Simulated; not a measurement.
# GaP: 5 runs along one coordinate

System: GaP (I-4m2, 2 atoms in the cell).
Method: DFT PBEsol, scalar-relativistic, plane waves, PAW, no spin polarisation.

The 5 runs differ only in the geometry, by a strain of the cell at fixed fractional positions. Against run 3, the strain is εxx = η and εyy = η. The structure derives from an entry of the Crystallography Open Database.

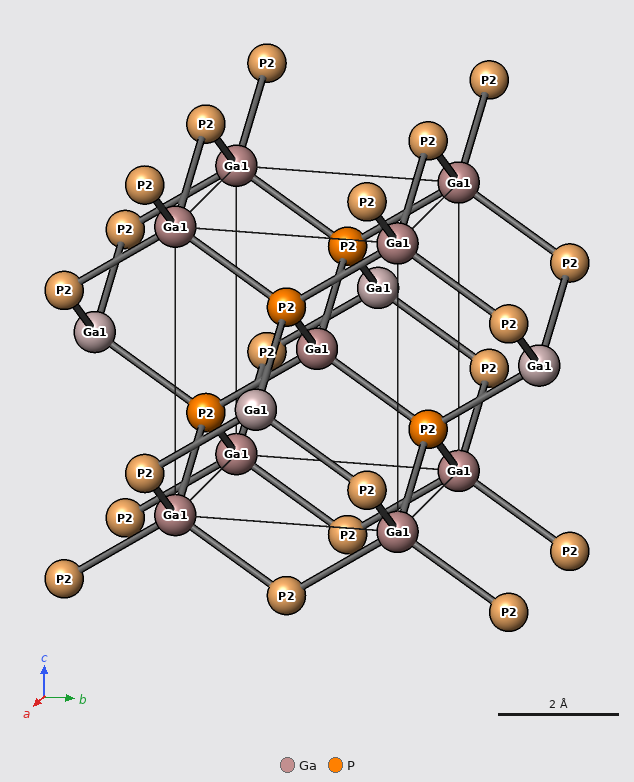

Figure 1. The structure of run 3 (ball-and-stick view of the cell 2 times as large as that of the calculation, set on its symmetry axes, seen slightly off an axis; neighbours outside the cell are drawn fainter; atoms are numbered from 1 in the order of the input).

## Input of run 3
```yaml
crystal:
  lattice:
    - [0.0, 2.72525, 2.50723]
    - [2.72525, 0.0, 2.50723]
    - [2.72525, 2.72525, 0.0]
  atoms:
    - { symbol: Ga, position: [0.0, 0.0, 0.0] }
    - { symbol: P, position: [0.75, 0.75, 0.75] }
basis:
  ecutwfc: 420
kpoints:
  mp_grid: { grid: [8, 8, 8] }
hamiltonian:
  xc: pbesol
scf:
  occupations: { method: gaussian, width: 0.05 }
output:
  forces: true
  stress: true
  eigenvalues: true
```

Run 2 differs from it as follows:
```diff
-    - [0.0, 2.72525, 2.50723]
-    - [2.72525, 0.0, 2.50723]
-    - [2.72525, 2.72525, 0.0]
+    - [0.0, 2.61624, 2.50723]
+    - [2.61624, 0.0, 2.50723]
+    - [2.61624, 2.61624, 0.0]
```

## Results, with one run withheld

```csv
run,strain parameter η (%),"free energy per atom, from the lowest run given (meV)",pressure (GPa),gap on the mesh (eV)
1,−8.0000,344.47,35.16,0.88
2,−4.0000,?,?,?
3,0.0000,10.99,7.49,0.57
4,4.0000,0.00,−0.51,0.41
5,8.0000,59.96,−5.93,0.26
```

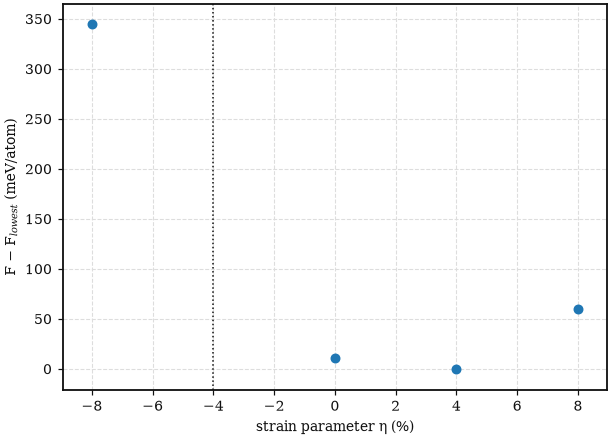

Figure 2. Free energy per atom of the runs given; the dotted line marks run 2.

Estimate the energy of run 2 from the others.

A quadratic polynomial in the coordinate, fitted to the 4 runs given, misses them by at most 7.17 meV per atom. With x = η − 1.0000, it reads F = 1.7311 − 11.722 x + 2.9178 x² (meV per atom). At run 2 it gives 133.29 meV per atom, and the run itself gives 116.28. The fit has its minimum at η = 3.0087 %. So low a polynomial doesn't follow these energies more closely. The gap on the mesh goes, without turning, from 0.88 eV in run 1 to 0.26 eV in run 5; run 2 has 0.73 eV. These are gaps of this functional on this mesh, which can miss the band edges; they aren't the measured gap.

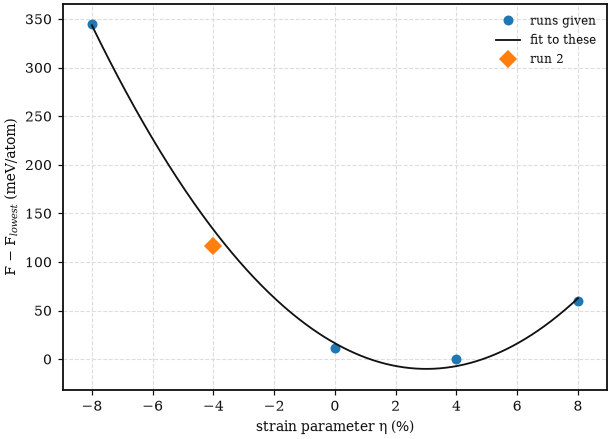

Figure 3. The fit and the withheld run.

## Output, shortened to warnings, some set-up lines, iterations and results (run 2)
```
Basis set: ecut = 420 eV, 661 PW (Γ), exchange–correlation on 50×50×50 points (8 copies of the dense FFT grid, shifted against one another)
Symmetry: 8 space group operations
k-points: 59 of 512 (time reversal used)
Initial density: superposition of atomic densities (neutral atoms: chi_scale 0, normalization atom), corrected by the library's trained network
[...]
SCF iter   1: F=—  HF=-4483.745589 eV  |F-HF|=—  |Δ(HF+E_count)|=         —  Δρ=5.22e-3  dr2=9.78e-3  ethr=1.77e-3  ⟨swp⟩=6.1  Hψ=5072  notcnv=0
SCF iter   2: F=—  HF=-4483.742075 eV  |F-HF|=—  |Δ(HF+E_count)|=   3.51e-3  Δρ=1.19e-3  dr2=3.01e-4  ethr=5.43e-5  ⟨swp⟩=3.0  Hψ=2032  notcnv=0
SCF iter   3: F=—  HF=-4483.742068 eV  |F-HF|=—  |Δ(HF+E_count)|=   7.17e-6  Δρ=4.46e-4  dr2=3.48e-5  ethr=1.67e-6  ⟨swp⟩=1.7  Hψ=896  notcnv=0
SCF iter   4: F=—  HF=-4483.742077 eV  |F-HF|=—  |Δ(HF+E_count)|=   9.29e-6  Δρ=9.32e-5  dr2=2.64e-6  ethr=1.93e-7  ⟨swp⟩=3.0  Hψ=1375  notcnv=0
SCF iter   5: F=-4483.742076 eV  HF=-4483.742076 eV  |F-HF|=5.28e-8  |Δ(HF+E_count)|=   1.77e-6  Δρ=2.24e-5  dr2=8.42e-8  ethr=1.47e-8  ⟨swp⟩=2.0  Hψ=1306  notcnv=0
SCF iter   6: F=-4483.742076 eV  HF=-4483.742076 eV  |F-HF|=6.78e-10  |Δ(HF+E_count)|=   7.43e-8  Δρ=2.39e-6  dr2=1.24e-9  ethr=4.68e-10  ⟨swp⟩=4.1  Hψ=3943  notcnv=0
SCF 1 converged in 6 iterations: F = -4483.742076 eV  dr2 = 1.24e-9
SCF converged after 6 iterations
Free energy (F): -4483.742076 eV
Harris-Foulkes:  -4483.742076 eV  (|F-HF|=6.78e-10)
Internal energy: -4483.742076 eV  (E = F + TS)
E sigma→0 (E₀):  -4483.742076 eV
Fermi energy:    9.808876 eV
--- Per-component energies (eV) ---
  E_band       = -28.077089
  E_kinetic    = 191.923788
  E_local      = -2088.116655  (includes V_loc(G=0)·N_el)
  E_nonlocal   = 460.101810
  E_hartree    = 973.460894
  E_xc         = -132.712047
  E_vxc        = -122.904515  (∫ρ·V_xc dr)
  E_paw        = -2502.172551  (= ΣΔE_a)
  E_vpaw       = -416.002545  (= ΣTr[D̂ρ^β])
  E_aug_tail   = -0.000119  (compensation charges beyond the density's cutoff)
  E_ewald      = -1387.136269
  E_core_change = 0.909074  (= ΣΔE_core)
  E_smearing   = -0.000000  (= −TS)
  E_closure    = 0.000000  (closes the sum)
  Σ components = -4483.742076   (vs F -4483.742076, Δ=0.00e0)
--- Forces (eV/Å), atoms counted from 1 ---
  atom   1  Ga    -0.00000000     0.00000000     0.00000000
  atom   2  P      0.00000000     0.00000000     0.00000000
  max |Σ_I F_I| component: 5.55e-17 eV/Å
--- Stress (GPa, compression-positive) ---
       18.090716      -0.000000      -0.000000
        0.000000      18.090716       0.000000
        0.000000       0.000000      20.744607
  P = ⅓ Tr σ = 18.9753 GPa (189.753 kbar)
```

Timing: 5 timed runs behind this (PBEsol single point; inputs of 2 atoms) took 1.3 to 2.8 s of wall time each (median 2.7 s), on one thread (processor not recorded). The program was a development build.
